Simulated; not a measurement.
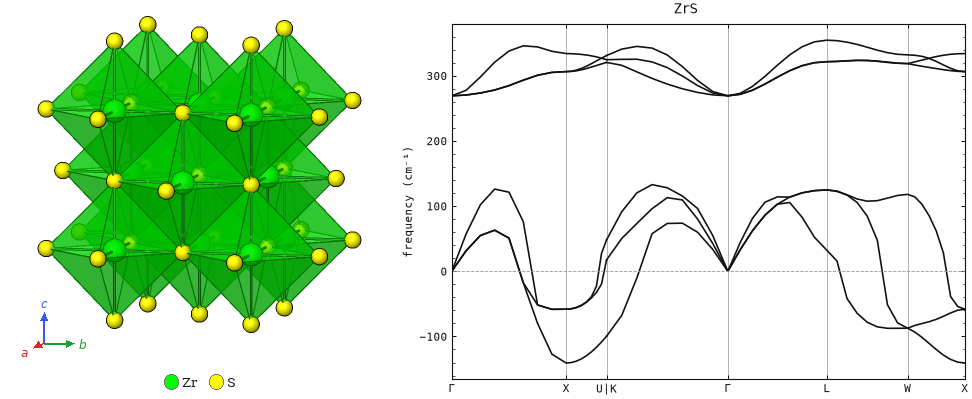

The figure shows the phonon dispersion along Γ–X–U|K–Γ–L–W–X for ZrS, space group Fm-3m (No. 225). Imaginary frequencies are drawn as negative. The conventional cell is drawn beside the plot.

The given structure:
```
CELL_PARAMETERS angstrom
0.00000 2.56806 2.56806
2.56806 0.00000 2.56806
2.56806 2.56806 0.00000
ATOMIC_POSITIONS crystal
Zr 0.00000 0.00000 0.00000
S 0.50000 0.50000 0.50000
```

Method: harmonic phonon frequencies at points of high symmetry, interpolated from the force constants of a q mesh with the long-range term in polar insulators, imaginary frequencies are negative; plane waves with PAW datasets, Γ-centred k mesh. Level: LDA, no spin polarisation.

wave cutoff 420 eV; k mesh 16×16×16; occupations Fermi–Dirac; smearing width 0.15 eV; pressure 0 GPa; phonon method linear response; q mesh 4×4×4.

This calculation gives: highest frequency on the path 354.5 cm⁻¹, lowest frequency at U 99.7i cm⁻¹ and lowest frequency on the path 140.8i cm⁻¹.

Now the cell is expanded by 2.0 % in volume, to 17.28 Å³/atom. What happens?

The highest frequency on the path falls from 354.5 to 343.1 cm⁻¹ (−3.2 %), the lowest frequency at U hardly changes (99.7i and 99.5i cm⁻¹) and the lowest frequency on the path goes from 140.8i to 139.8i cm⁻¹. The shift of the highest frequency on the path amounts to a Grüneisen parameter of 1.65. Both cells are dynamically unstable.

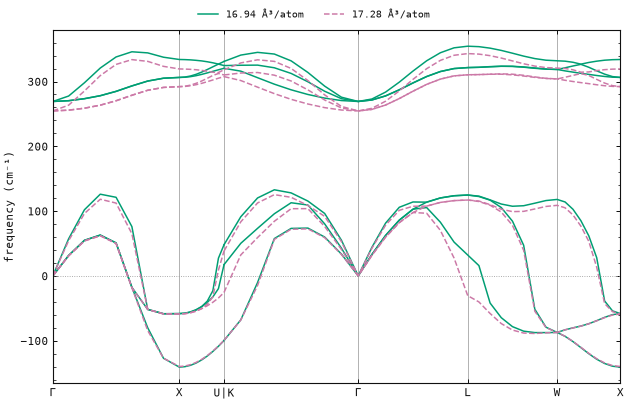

The two results together.

For both, limits of the calculation: metal sensitive to the k mesh; vibrations at or below zero.

Cost: of two timed runs behind this (LDA phonon), the shorter took 23 min of wall time and the longer 25 min, on 2 threads of Arm Neoverse N1 or Intel Xeon at 2.5 GHz (Skylake/Cascade Lake). Launch command: `dft run input.yaml --threads 2 --pin off --max-ram 6144MiB --backend cpu --events-out ev --progress --plain --runs-dir out`. The hosts were shared with other jobs. The program was a development build.
